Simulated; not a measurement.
**Nudged elastic band, with input and output: Si₁₆C₁₆N (part 4 of 4)**

Si₁₆C₁₆N (defect cell, 33 atoms in the cell); DFT PBE, scalar-relativistic, plane waves, PAW, spin-polarised; cutoff 420 eV, 2×2×2 k-mesh, Gaussian smearing of 0.02 eV, collinear spins. The structure derives from a Materials Project entry. It belongs to a series of runs on one base structure; here: climbing-image band for the jump of N by 0.96 A.

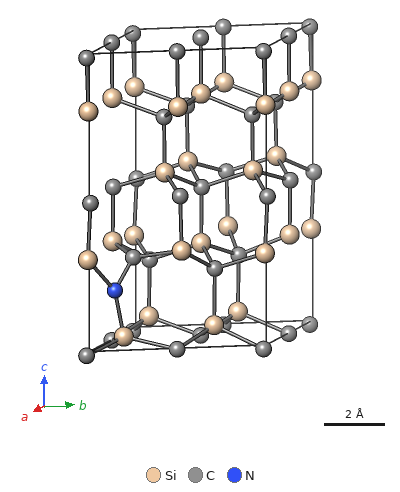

The starting structure (ball-and-stick view of the cell of the calculation, seen slightly off an axis). An atom can appear more than once, as a periodic image.

**The last band as extended XYZ, continued**
```
33
Lattice="3.0941 -5.3592 0.0000 -6.1882 0.0000 0.0000 0.0000 0.0000 -10.1293" Properties=species:S:1:pos:R:3:forces:R:3 image=4 energy=-14573.30320
Si   -0.0104   -1.7921   -0.6516   -0.0004  -0.0015   0.0018
Si    1.4360   -4.5308   -0.3453   -0.0005   0.0024   0.0015
Si   -3.1262   -1.8094   -0.6121    0.0004  -0.0010   0.0012
Si   -1.5827   -4.4823   -0.6118    0.0003   0.0011   0.0015
Si   -1.5044   -0.8796   -5.6947   -0.0023   0.0011  -0.0012
Si    0.0334   -3.5437   -5.6946    0.0002  -0.0016  -0.0027
Si   -4.5891   -0.8639   -5.7632    0.0001   0.0002  -0.0027
Si   -3.0513   -3.5485   -5.7337   -0.0005  -0.0005  -0.0001
Si   -1.5385   -2.6745   -3.1651   -0.0021   0.0014   0.0018
Si   -0.0605   -5.3941   -3.1215    0.0005  -0.0046   0.0007
Si   -4.6007   -2.5554   -3.3163    0.0036   0.0043   0.0005
Si   -2.9655   -5.3849   -3.3165    0.0019  -0.0048  -0.0009
Si   -1.5415   -2.6766   -8.2414    0.0001  -0.0005  -0.0024
Si   -0.0374   -5.3812   -8.1699   -0.0008  -0.0003  -0.0014
Si   -4.6442   -2.6732   -8.2099    0.0006  -0.0009  -0.0015
Si   -3.0895   -5.3655   -8.2095   -0.0005   0.0010  -0.0011
C     0.0204   -1.7737   -2.5755    0.0045   0.0002  -0.0032
C     1.8246   -4.3056   -2.9972   -0.0060  -0.0023   0.0018
C    -3.0951   -1.7918   -2.5339   -0.0012   0.0009  -0.0005
C    -1.5512   -4.4637   -2.5337   -0.0015   0.0006   0.0015
C    -1.5531   -0.8955   -7.5924    0.0011   0.0002  -0.0004
C    -0.0049   -3.5776   -7.5925    0.0011   0.0013  -0.0001
C    -4.6534   -0.9009   -7.6026   -0.0007   0.0003   0.0038
C    -3.0838   -3.5671   -7.6243   -0.0010  -0.0006   0.0020
C     0.0832    0.0057   -5.1718   -0.0007   0.0003   0.0027
C     1.5938   -2.6115   -5.1716   -0.0008   0.0024   0.0024
C    -3.0438    0.0284   -5.0415    0.0005   0.0005   0.0032
C    -1.5186   -2.6636   -5.0596    0.0004   0.0011   0.0014
C    -0.0288   -0.0152  -10.0968    0.0001  -0.0020  -0.0028
C     1.5192   -2.6976  -10.0976   -0.0009   0.0004  -0.0007
C    -3.2084   -0.0662   -9.9991    0.0017  -0.0004   0.0042
C    -1.5556   -2.6845  -10.1487    0.0011   0.0004   0.0008
N    -5.1213   -4.7466   -1.9534    0.0020   0.0010  -0.0112
```

The PBE path search behind this (33 atoms in its input) needed 9.3 min on 4 threads of virtual AMD Turin (Zen 5), with a peak memory of 2.7 GiB. Launch command: `dft run input.yaml --threads 4 --pin off --max-ram 10240MiB --backend cpu --events-out ev --progress --plain --runs-dir out`. The host was shared with other jobs. The program was a development build.
